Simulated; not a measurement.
# WTeSe (TeWSe-type): one cell under locks on the spin, part 3 of 4

Task: run WTeSe (TeWSe-type) at one cell with the spin set up in several ways. Cell and atoms stay fixed.

DFT PBEsol+U (U_eff = 5 eV on W d), plane waves, PAW, no spin–orbit coupling unless a run says so. The steps go on from the part before.

## Step 4: Antiferromagnetic site moments held at first, then free

input.yaml reads:

```yaml
crystal:
  lattice:
    - [3.43710464, 0.0, 0.0]
    - [-1.71855232, 2.97661993, 0.0]
    - [0.0, 0.0, 24.47412973]
  atoms:
    - { symbol: Se, position: [0.6666666667, 0.3333333333, 0.083281] }
    - { symbol: Se, position: [0.6666666667, 0.3333333333, 0.217649] }
    - { symbol: Te, position: [0.3333333333, 0.6666666667, 0.527705] }
    - { symbol: Te, position: [0.3333333333, 0.6666666667, 0.375117] }
    - { symbol: W, position: [0.3333333333, 0.6666666667, 0.150433], spin: 2.0 }
    - { symbol: W, position: [0.6666666667, 0.3333333333, 0.451419], spin: -2.0 }
basis:
  ecutwfc: 420
  ecutrho_ratio: 4
kpoints:
  mp_grid: { grid: [6, 6, 1] }
hamiltonian:
  xc: pbesol
  hubbard:
    sites:
      - { site: 4, l: d, u_eff: 5.0, starting_ns: [{ spin: up, occupation_matrix: s4up }, { spin: down, occupation_matrix: s4down }] }
      - { site: 5, l: d, u_eff: 5.0, starting_ns: [{ spin: up, occupation_matrix: s5up }, { spin: down, occupation_matrix: s5down }] }
    occupation_matrices:
      s4up:
        matrix:
          - [0.97, 0.0, 0.0, 0.0, 0.0]
          - [0.0, 0.02, 0.0, 0.0, 0.0]
          - [0.0, 0.0, 0.02, 0.0, 0.0]
          - [0.0, 0.0, 0.0, 0.02, 0.0]
          - [0.0, 0.0, 0.0, 0.0, 0.97]
      s4down:
        matrix:
          - [0.02, 0.0, 0.0, 0.0, 0.0]
          - [0.0, 0.02, 0.0, 0.0, 0.0]
          - [0.0, 0.0, 0.02, 0.0, 0.0]
          - [0.0, 0.0, 0.0, 0.02, 0.0]
          - [0.0, 0.0, 0.0, 0.0, 0.02]
      s5up:
        matrix:
          - [0.02, 0.0, 0.0, 0.0, 0.0]
          - [0.0, 0.02, 0.0, 0.0, 0.0]
          - [0.0, 0.0, 0.02, 0.0, 0.0]
          - [0.0, 0.0, 0.0, 0.02, 0.0]
          - [0.0, 0.0, 0.0, 0.0, 0.02]
      s5down:
        matrix:
          - [0.97, 0.0, 0.0, 0.0, 0.0]
          - [0.0, 0.02005, 0.0, 0.0, 0.00665]
          - [0.0, 0.0, 0.02, 0.0, 0.0]
          - [0.0, 0.0, 0.0, 0.02, 0.0]
          - [0.0, 0.00665, 0.0, 0.0, 0.96995]
    ns_hold: { iters: 8 }
scf:
  occupations: { method: gaussian, width: 0.05 }
  lower_state_search: "off"
  max_iter: 150
output:
  forces: true
  stress: true
  eigenvalues: true
  populations: true
  hubbard: { sites: [{ site: 4, l: d }, { site: 5, l: d }] }
magnetization:
  spin_polarized: true
  spin_locking: { lock_spins: true, n_iters: 12 }
```

The typed matrices put 0.97 on the chosen orbitals and 0.02 on the others, and are held for 8 cycles. The lock is temporary (n_iters 12) and is released on the way.

Run with:

```bash
$ dft run input.yaml --threads 4 --pin off --max-ram 6144MiB --backend cpu --events-out ev --progress --plain --runs-dir out
```

Output:

```text
Warning: crystal.symmetry: narrowed to the stabiliser of the occupation matrices — unitary ops 6 → 2; lowered by the specified shells (site 4, l: d), (site 5, l: d); largest admitted image defect 1.3e-15, smallest excluded 7.1e-1 — at a splitting's scale: the group the occupation matrices' own texture admits
Warning: output.stress: scf.convergence.dr2_threshold = 1e-7 eV (the SCF's general default) is looser than the 6e-10 eV advised for a printed stress (1e-10 eV for each atom of the cell: 6). What an SCF threshold leaves in a stress goes as its square root, and in the free energy as the threshold itself, and one threshold admits the most on a small cell: of the crystals measured, under no hybrid functional and no lock of the moments, on runs that ended without the residual-converged pass, on stresses that held no estimate of that error, the worst erred by over 100 MPa in a component at 1e-7 eV an atom and by under 5 at 1e-10. Set scf.convergence.dr2_threshold to 6e-10 eV or tighter. The threshold is an SCF's pass mark: one that does not reach it within its budget of iterations ends unconverged, or closes short of it on a stop that the run arms, and scf.convergence.dr2_threshold's page says what that costs each kind of run
Warning: RAYON_NUM_THREADS=4 ignored (pool sized by the plan → 4); use --threads N
Se: projections on atomic orbitals take those of the free atom [Ar] 3d10 4s2 4p4, of charge +0.00 (hamiltonian.pseudopotentials.projection_atoms); the dataset's partial waves leave at most 2.3e-6 of an orbital's norm unspanned inside its sphere
Te: projections on atomic orbitals take those of the free atom [Kr] 4d10 5s2 5p4, of charge +0.00 (hamiltonian.pseudopotentials.projection_atoms); the dataset's partial waves leave at most 7.8e-6 of an orbital's norm unspanned inside its sphere
W: projections on atomic orbitals take those of the free atom [Kr 4d10 4f14] 5s2 5p6 5d4 6s2, of charge +0.00 (hamiltonian.pseudopotentials.projection_atoms); the dataset's partial waves leave at most 6.5e-5 of an orbital's norm unspanned inside its sphere
Engine: dft, aarch64-unknown-linux-gnu
Pseudopotentials: kind: paw
Pseudopotential: Se, paw, valence charge 16, recommended cutoff 420 eV (normal), Se.paw
Pseudopotential: Te, paw, valence charge 16, recommended cutoff 420 eV (normal), Te.paw
Pseudopotential: W, paw, valence charge 14, recommended cutoff 420 eV (normal), W.paw
Functional definition: PBEsol
  exchange = pbesol_x
  correlation = pbesol_c
Crystal: 6 atoms, lattice volume = 250.394 Å³
Basis set: ecut = 420 eV, 4869 PW (Γ), exchange–correlation on 48×48×360 points (8 copies of the dense FFT grid, shifted against one another)
Bands: 58, of which v1, the nominal top of the filled ones, is band 46 counted from 1 (45 counted from 0)
Symmetry: 2 space group operations
k-points: 13 of 36 (time reversal used)
Non-local potential: Se, projectors of the file, l = 0: 2, l = 1: 2, l = 2: 3, l = 3: 1
Non-local potential: Te, projectors of the file, l = 0: 2, l = 1: 2, l = 2: 2, l = 3: 2
Non-local potential: W, projectors of the file, l = 0: 3, l = 1: 2, l = 2: 2, l = 3: 1
PAW form: soft (Blöchl's): semilocal exchange-correlation on the pseudo side does not see the compensation charge
PAW frozen core: Se, regenerated for the run's functional, and the local potential with it (the file was generated under x = pbe(κ = 0.804, μ = 0.2195149727645171), c = pbe(β = 0.06672455060314922))
PAW frozen core: Te, regenerated for the run's functional, and the local potential with it (the file was generated under x = pbe(κ = 0.804, μ = 0.2195149727645171), c = pbe(β = 0.06672455060314922))
PAW frozen core: W, regenerated for the run's functional, and the local potential with it (the file was generated under x = pbe(κ = 0.804, μ = 0.2195149727645171), c = pbe(β = 0.06672455060314922))
PAW one-centre angular grid: Se, 590 points (default); XC on 64 Gauss nodes
PAW one-centre angular grid: Te, 590 points (default); XC on 64 Gauss nodes
PAW one-centre angular grid: W, 590 points (default); XC on 64 Gauss nodes
Starting moments: Σ|m| = 4 μB on 2 of 6 sites
Initial wavefunctions: pseudopotential atomic-orbital guess
Functional: x = pbesol(κ = 0.804, μ = 0.12345679012345678), c = pbesol(β = 0.046)
SCF iter   1: F=—  HF=-45148.191908 eV  |F-HF|=—  |Δ(HF+E_count)|=         —  Δρ=2.81e-2 (↑2.81e-2 ↓2.75e-2)  dr2=4.59e0  dr2_m=9.94e-1  M=0.267 μB ∫|m|=4.319 μB  β_m=0.30  ethr=3.10e-3  ⟨swp⟩=8.0  Hψ=6337  notcnv=0  defer=25
preconditioner: auto → none  [metal: Δε(μ)=0.037 eV  Ē_g=9.522 eV  σ=0.050 eV  W_gap=0.40  n_scr=58 (ndim 8)  ℏωp=14.1 eV  f_vac=0.422  D(μ)=1.63/eV (n_scr^D=8)]
SCF iter   2: F=—  HF=-45148.270268 eV  |F-HF|=—  |Δ(HF+E_count)|=   7.84e-2  Δρ=1.99e-2 (↑1.76e-2 ↓1.99e-2)  dr2=3.46e1  dr2_m=4.24e-1  M=-0.778 μB ∫|m|=4.649 μB  β_m=0.17  ethr=3.10e-3  ⟨swp⟩=3.8  Hψ=2742  notcnv=0  defer=148  recentre
SCF iter   3: F=—  HF=-45149.625473 eV  |F-HF|=—  |Δ(HF+E_count)|=    1.36e0  Δρ=2.61e-2 (↑2.61e-2 ↓1.94e-2)  dr2=7.90e1  dr2_m=5.74e-1  M=0.152 μB ∫|m|=4.213 μB  β_m=0.15  ethr=3.10e-3  ⟨swp⟩=3.1  Hψ=2417  notcnv=0  defer=150
SCF iter   4: F=—  HF=-45147.674984 eV  |F-HF|=—  |Δ(HF+E_count)|=    1.95e0  Δρ=1.53e-2 (↑1.48e-2 ↓1.53e-2)  dr2=9.36e-1  dr2_m=3.60e-1  M=0.221 μB ∫|m|=4.722 μB  β_m=0.08  ethr=3.10e-3  ⟨swp⟩=2.8  Hψ=2083  notcnv=0  defer=138
SCF iter   5: F=—  HF=-45147.695540 eV  |F-HF|=—  |Δ(HF+E_count)|=   2.06e-2  Δρ=1.08e-2 (↑1.06e-2 ↓1.08e-2)  dr2=1.65e-1  dr2_m=1.99e-1  M=0.261 μB ∫|m|=4.846 μB  β_m=0.16  ethr=1.02e-3  ⟨swp⟩=2.2  Hψ=1972  notcnv=0  defer=135
SCF iter   6: F=—  HF=-45147.793616 eV  |F-HF|=—  |Δ(HF+E_count)|=   9.81e-2  Δρ=6.07e-3 (↑6.07e-3 ↓5.33e-3)  dr2=2.91e-1  dr2_m=5.40e-2  M=0.143 μB ∫|m|=4.986 μB  β_m=0.19  ethr=1.80e-4  ⟨swp⟩=3.0  Hψ=2625  notcnv=0  defer=130
SCF iter   7: F=—  HF=-45147.759280 eV  |F-HF|=—  |Δ(HF+E_count)|=   3.43e-2  Δρ=2.33e-3 (↑2.27e-3 ↓2.33e-3)  dr2=4.23e-2  dr2_m=9.63e-3  M=0.172 μB ∫|m|=5.000 μB  β_m=0.21  ethr=1.80e-4  ⟨swp⟩=2.7  Hψ=2331  notcnv=0  defer=128
SCF iter   8: F=—  HF=-45147.738029 eV  |F-HF|=—  |Δ(HF+E_count)|=   2.13e-2  Δρ=1.35e-3 (↑1.35e-3 ↓1.22e-3)  dr2=7.08e-3  dr2_m=3.24e-3  M=0.203 μB ∫|m|=4.997 μB  β_m=0.22  ethr=4.59e-5  ⟨swp⟩=2.0  Hψ=1938  notcnv=0  defer=128
SCF iter   9: F=—  HF=-45147.718819 eV  |F-HF|=—  |Δ(HF+E_count)|=   1.92e-2  Δρ=7.14e-4 (↑5.74e-4 ↓7.14e-4)  dr2=1.13e-2  dr2_m=6.48e-4  M=0.235 μB ∫|m|=5.001 μB  β_m=0.22  ethr=7.70e-6  ⟨swp⟩=2.4  Hψ=2545  notcnv=0  defer=128
Mixer restart at iter 9: flushing history
[... 8 lines left out ...]
magnetisation lock released at iteration 16: constraint 0 (per_site) let go, since its release ramp ended; its penalty field is off from this iteration on; site 4, the furthest off its target of the 2 held (judged on the first density named): moment +1.512 μB on the last held iteration's output density (held at 0.33 of λ) and +1.614 μB on this iteration's input density, against a target of +2.000 μB
[... 24 lines left out ...]
SCF iter  41: F=—  HF=-45152.982993 eV  |F-HF|=—  |Δ(HF+E_count)|=   3.27e-7  Δρ=6.87e-6 (↑6.84e-6 ↓6.87e-6)  dr2=4.53e-7  dr2_m=7.70e-8  M=0.054 μB ∫|m|=3.941 μB  β_m=0.48  ethr=2.26e-9  ⟨swp⟩=2.0  Hψ=1711  notcnv=0  defer=93
SCF iter  42: F=—  HF=-45152.982994 eV  |F-HF|=—  |Δ(HF+E_count)|=   7.43e-7  Δρ=6.35e-6 (↑6.35e-6 ↓4.20e-6)  dr2=7.27e-7  dr2_m=2.93e-8  M=0.054 μB ∫|m|=3.940 μB  β_m=0.39  ethr=4.92e-10  ⟨swp⟩=2.2  Hψ=2252  notcnv=0  defer=93
SCF iter  43: F=—  HF=-45152.982994 eV  |F-HF|=—  |Δ(HF+E_count)|=   1.57e-7  Δρ=4.63e-6 (↑4.63e-6 ↓3.98e-6)  dr2=6.48e-7  dr2_m=1.70e-8  M=0.055 μB ∫|m|=3.940 μB  β_m=0.32  ethr=4.92e-10  ⟨swp⟩=2.1  Hψ=1949  notcnv=0  defer=93
iter 44 did not close the SCF: its close was put off for a magnetic moment that had not settled (scf_convergence_deferred on its scf_iter line)
SCF iter  44: F=-45152.982994 eV  HF=-45152.982994 eV  |F-HF|=2.10e-9  |Δ(HF+E_count)|=   6.74e-8  Δρ=3.68e-6 (↑3.68e-6 ↓3.12e-6)  dr2=7.49e-8  dr2_m=1.96e-8  M=0.055 μB ∫|m|=3.940 μB  β_m=0.38  ethr=1.09e-10  ⟨swp⟩=13.8  Hψ=7206  notcnv=0
SCF iter  45: F=—  HF=-45152.982994 eV  |F-HF|=—  |Δ(HF+E_count)|=   1.05e-7  Δρ=2.77e-6 (↑2.77e-6 ↓2.77e-6)  dr2=2.43e-7  dr2_m=1.35e-8  M=0.055 μB ∫|m|=3.940 μB  β_m=0.51  ethr=8.14e-11  ⟨swp⟩=2.0  Hψ=2173  notcnv=0
SCF iter  46: F=—  HF=-45152.982995 eV  |F-HF|=—  |Δ(HF+E_count)|=   4.16e-7  Δρ=9.15e-6 (↑9.15e-6 ↓5.91e-6)  dr2=1.18e-5  dr2_m=6.49e-8  M=0.053 μB ∫|m|=3.940 μB  β_m=0.29  ethr=8.14e-11  ⟨swp⟩=2.5  Hψ=2202  notcnv=0  recentre
iter 47 did not close the SCF: its close was put off for a magnetic moment that had not settled (scf_convergence_deferred on its scf_iter line)
SCF iter  47: F=-45152.982995 eV  HF=-45152.982995 eV  |F-HF|=2.75e-9  |Δ(HF+E_count)|=   3.38e-7  Δρ=1.73e-6 (↑1.55e-6 ↓1.73e-6)  dr2=1.99e-8  dr2_m=4.69e-9  M=0.054 μB ∫|m|=3.941 μB  β_m=0.41  ethr=8.14e-11  ⟨swp⟩=3.7  Hψ=5230  notcnv=0
SCF iter  48: F=-45152.982995 eV  HF=-45152.982995 eV  |F-HF|=5.07e-8  |Δ(HF+E_count)|=   1.66e-8  Δρ=1.26e-6 (↑1.26e-6 ↓1.16e-6)  dr2=6.16e-8  dr2_m=1.88e-9  M=0.054 μB ∫|m|=3.941 μB  ethr=2.17e-11  ⟨swp⟩=2.7  Hψ=4249  notcnv=0
SCF 1 converged in 48 iterations: F = -45152.982995 eV  dr2 = 6.16e-8
SCF converged after 48 iterations
Magnetization: 0.0545 μB (46.0272 up, 45.9728 down)
Absolute magnetization: 3.9349 μB (∫|ρ↑−ρ↓|, with the PAW one-centre terms)
Spin contamination: 1.7306 ħ² per cell (⟨S²⟩ above its minimum at these occupations)
Per-site moments (μB) at R_I (Å): [(-0.08660027601414602, 1.0628536849426533), (-0.08516577988892396, 1.0632659253466246), (0.08605684607711431, 1.1239175510316775), (0.08455256441875005, 1.1240282432140567), (1.249852182585969, 1.0628536849426533), (-1.2787572649727512, 1.1239175510316775)]
--- Magnetisation constraints (ε_frz = 1.0e-4 eV) ---
  site  kind      target   achieved (μB)  |Δ|max (μB)  g (eV/μB)  λ_eff  esc  ok  flags
  4     per_site  +2.0000  +1.2499        7.50e-1      -0.00e0    0.000  0    —   released
  5     per_site  -2.0000  -1.2788        7.21e-1      +0.00e0    0.000  0    —   released
Free energy (F): -45152.982995 eV
Harris-Foulkes:  -45152.982995 eV  (|F-HF|=5.07e-8)
Internal energy: -45152.980215 eV  (E = F + TS)
E sigma→0 (E₀):  -45152.981605 eV
Entropy (-TS):   -0.002780 eV (-0.463 meV/atom)
Fermi energy:    5.139906 eV
--- Per-component energies (eV) ---
  E_band       = -2190.482563
  E_kinetic    = 1507.419905
  E_local      = -68453.598579  (includes V_loc(G=0)·N_el)
  E_nonlocal   = -1789.446136
  E_hartree    = 34008.247587
  E_xc         = -984.882526
  E_vxc        = -883.162869  (∫ρ·V_xc dr)
  E_hubbard    = 9.795926  (on-site DFT+U / exact-exchange correction)
  E_vhub       = -5.150398  (the Hubbard potential's part of the band-sum identity)
  E_paw        = -29780.032001  (= ΣΔE_a)
  E_vpaw       = -583.072509  (= ΣTr[D̂ρ^β])
  E_aug_tail   = -0.001682  (compensation charges beyond the density's cutoff)
  E_ewald      = 20326.307175
  E_core_change = 3.210116  (= ΣΔE_core)
  E_smearing   = -0.002780  (= −TS)
  E_closure    = -0.000000  (closes the sum)
  Σ components = -45152.982995   (vs F -45152.982995, Δ=0.00e0)
--- Specified on-site occupations, and those of the state reported ---
  electrons in the specified blocks: 4.2000 specified, 9.8969 found
  site 5 (l=d) ↓: largest change of an orbital's occupation 0.5385; electrons 2.0000 specified, 3.4199 found; spectral distance 0.9159
  site 4 (l=d) ↑: largest change of an orbital's occupation 0.4723; electrons 2.0000 specified, 3.2567 found; spectral distance 0.7958
  site 5 (l=d) ↑: largest change of an orbital's occupation 0.4469; electrons 0.1000 specified, 1.7052 found; spectral distance 0.7580
  site 4 (l=d) ↓: largest change of an orbital's occupation 0.3809; electrons 0.1000 specified, 1.5151 found; spectral distance 0.6620
--- Forces (eV/Å), atoms counted from 1 ---
  atom   1  Se     0.00000000     0.01178441     0.07193042
  atom   2  Se    -0.00000000     0.00768294    -0.02487259
  atom   3  Te     0.00000000    -0.05372638     0.17810795
  atom   4  Te    -0.00000000    -0.05325721    -0.21564016
  atom   5  W      0.00000000    -0.02154284     0.00746970
  atom   6  W     -0.00000000     0.10902585    -0.01699070
  max |Σ_I F_I| component: 3.32e-5 eV/Å
--- Stress (GPa, compression-positive) ---
        3.302969       0.000000       0.000000
        0.000000       3.855347       0.004858
        0.000000       0.004858       0.110340
  P = ⅓ Tr σ = 2.4229 GPa (24.229 kbar)
--- Band table (eV; the first three rows and the last of 26) ---
  k-point 0 ↑: bands = ["-69.8609", "-68.5876", "-42.9269", "-42.9268", "-42.9054", "-42.9009", "-42.9007", "-42.8946", "-42.8875", "-42.8760", "-42.8655", "-42.8571", "-34.1927", "-34.1894", "-34.1568", "-32.8412", "-32.7515", "-32.7117", "-31.9445", "-31.9436", "-31.9285", "-31.9263", "-31.8880", "-31.8807", "-31.8799", "-31.8727", "-31.8633", "-31.8505", "-9.9276", "-8.7354", "-8.5904", "-7.6871", "-2.3940", "-0.9316", "-0.0128", "1.8013", "1.9729", "2.7286", "2.8281", "2.8307", "2.9798", "3.9882", "4.2806", "4.3672", "4.4126", "5.5374", "6.6876", "6.9914", "6.9917", "7.2759", "8.1205", "8.1737", "8.2837", "8.5971", "8.7830", "8.9906", "9.5339", "10.3747"]
  k-point 1 ↑: bands = ["-69.8582", "-68.5871", "-42.9267", "-42.9262", "-42.9057", "-42.9006", "-42.9003", "-42.8946", "-42.8873", "-42.8763", "-42.8655", "-42.8568", "-34.2276", "-34.2019", "-34.1494", "-32.8710", "-32.7645", "-32.7213", "-31.9382", "-31.9368", "-31.9299", "-31.9224", "-31.8811", "-31.8805", "-31.8770", "-31.8697", "-31.8640", "-31.8466", "-9.5812", "-8.4435", "-8.2842", "-7.3771", "-1.8869", "-0.4559", "0.4562", "0.8126", "1.5681", "1.9696", "2.3334", "2.5410", "2.6540", "3.2725", "3.7125", "3.8078", "4.4427", "5.5033", "6.1290", "6.3580", "6.5680", "7.2352", "7.4057", "7.5378", "8.2622", "8.5729", "9.4554", "9.6299", "10.1874", "10.9639"]
  k-point 2 ↑: bands = ["-69.8540", "-68.5846", "-42.9265", "-42.9250", "-42.9061", "-42.9005", "-42.8990", "-42.8947", "-42.8867", "-42.8768", "-42.8656", "-42.8562", "-34.3015", "-34.2195", "-34.1346", "-32.9328", "-32.7889", "-32.7410", "-31.9404", "-31.9281", "-31.9233", "-31.9130", "-31.8881", "-31.8817", "-31.8650", "-31.8564", "-31.8459", "-31.8401", "-8.7685", "-8.0861", "-7.1298", "-6.5879", "-1.0569", "-0.5108", "0.0019", "0.3623", "0.5788", "0.8222", "1.6035", "1.6773", "2.1078", "2.6653", "2.8879", "2.9305", "4.5283", "4.7102", "5.0662", "5.7194", "7.1745", "7.5096", "7.8861", "8.1623", "8.2612", "8.9124", "9.6350", "9.9693", "10.6230", "10.8043"]
  k-point 12 ↓: bands = ["-69.2248", "-69.1761", "-42.9460", "-42.9447", "-42.9238", "-42.9203", "-42.9190", "-42.9095", "-42.9007", "-42.8946", "-42.8806", "-42.8706", "-33.7256", "-33.6818", "-33.6177", "-33.4137", "-33.3445", "-33.2182", "-31.9161", "-31.9051", "-31.8964", "-31.8906", "-31.8718", "-31.8698", "-31.8480", "-31.8424", "-31.8380", "-31.8348", "-8.2729", "-7.8816", "-6.4262", "-6.0742", "-1.5283", "-0.7458", "-0.2722", "0.0053", "0.0781", "0.8879", "1.4208", "1.4762", "1.6001", "2.0326", "2.6473", "2.8709", "3.4144", "4.6713", "5.3397", "6.1188", "6.7940", "7.9228", "8.0479", "8.3206", "8.4503", "8.5721", "9.0799", "10.0763", "11.0561", "11.4128"]
Occupation matrices written to <dir>
--- Löwdin populations: 6 sites ---
  site symbol       q [e]    m [muB]
     0     Se     16.1992    -0.1435
     1     Se     16.2178    -0.1396
     2     Te     15.9761     0.1527
     3     Te     15.9600     0.1517
     4      W     13.4014     1.7874
     5      W     13.7980    -1.7550
  spilling = 0.004865 (of n_electrons = 92.000000)
--- Occupation matrices: 2 shells (run DFT+U table (all-electron-ortho-atomic); ε = 6.96e-3) ---
  W4 d_5D: site group C3v (3m)
  W4 d_5D up     Tr n = 3.2567  λ = 0.445 0.492 0.492 0.895 0.932  [x2-y2 1.00 E(1.00) | 2× xz 0.50 E(1.00) | xy 1.00 E(1.00) | z2 1.00 A1(1.00)]
  W4 d_5D dn     Tr n = 1.5151  λ = 0.179 0.249 0.287 0.400 0.401  [z2 1.00 A1(1.00) | xy 1.00 E(1.00) | x2-y2 1.00 E(1.00) | 2× yz 0.50 E(1.00)]
  specified occupation → W4 d_5D up: matrix, ‖Δ‖_F = 0.7958, Tr Δ = -1.2567, displaced = 0.7408, d_λ = 0.7958; orbital distance = 0.0089
  specified occupation → W4 d_5D dn: matrix, ‖Δ‖_F = 0.6620, Tr Δ = -1.4151, displaced = 0.7075, d_λ = 0.6620; orbital distance = 0.0000
  W5 d_5D: site group C3v (3m)
  W5 d_5D up     Tr n = 1.7052  λ = 0.187 0.271 0.320 0.461 0.467  [z2 0.97 A1(0.97) | xy 1.00 E(1.00) | x2-y2 0.97 E(0.97) | 2× xz 0.50 E(1.00)]
  W5 d_5D dn     Tr n = 3.4199  λ = 0.521 0.553 0.558 0.866 0.921  [x2-y2 0.98 E(0.98) | 2× xz 0.50 E(1.00) | xy 1.00 E(1.00) | z2 0.98 A1(0.98)]
  specified occupation → W5 d_5D up: matrix, ‖Δ‖_F = 0.7580, Tr Δ = -1.6052, displaced = 0.8026, d_λ = 0.7580; orbital distance = 0.0000
  specified occupation → W5 d_5D dn: matrix, ‖Δ‖_F = 0.9245, Tr Δ = -1.4199, displaced = 0.8771, d_λ = 0.9159; orbital distance = 0.2051
  Tr n, λ and their labels are of the run-group-symmetrised matrices; stabiliser: 2 of 12 elements of G0×{1,Θ} (closed), max defect 1.9e-15 at τ = 1.5e-3
```

Wall time 32 s (4 threads of Arm Neoverse V2, shared host); peak memory 0.87 GiB.

End state: no gap, pressure 2.4 GPa, moments in spheres Se -0.09; Te 0.09, 0.08; W 1.25, -1.28 μB, largest force component 0.22 eV/Å, 2 symmetry operations imposed.

The shells' filling, with natural orbitals sorted by occupation:

```tsv
shell	channel	electrons	over 0.8	0.2 to 0.8	under 0.2
W 5d (atom 5)	up	3.26	2	3	0
W 5d (atom 5)	down	1.52	0	4	1
W 5d (atom 6)	up	1.71	0	4	1
W 5d (atom 6)	down	3.42	2	3	0
```

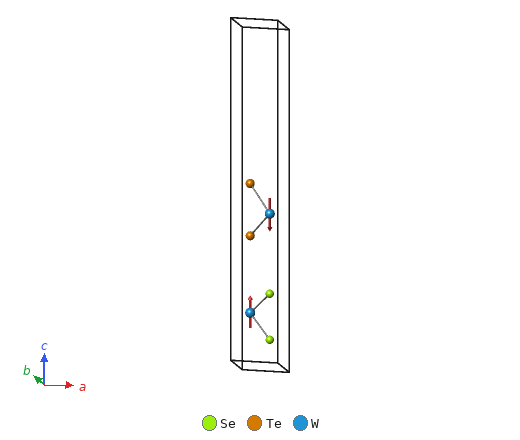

Spin moments on the atoms; the longest arrow is 1.28 μB, and the direction is arbitrary without spin–orbit coupling.

(Part 3 of 4 ends here.)
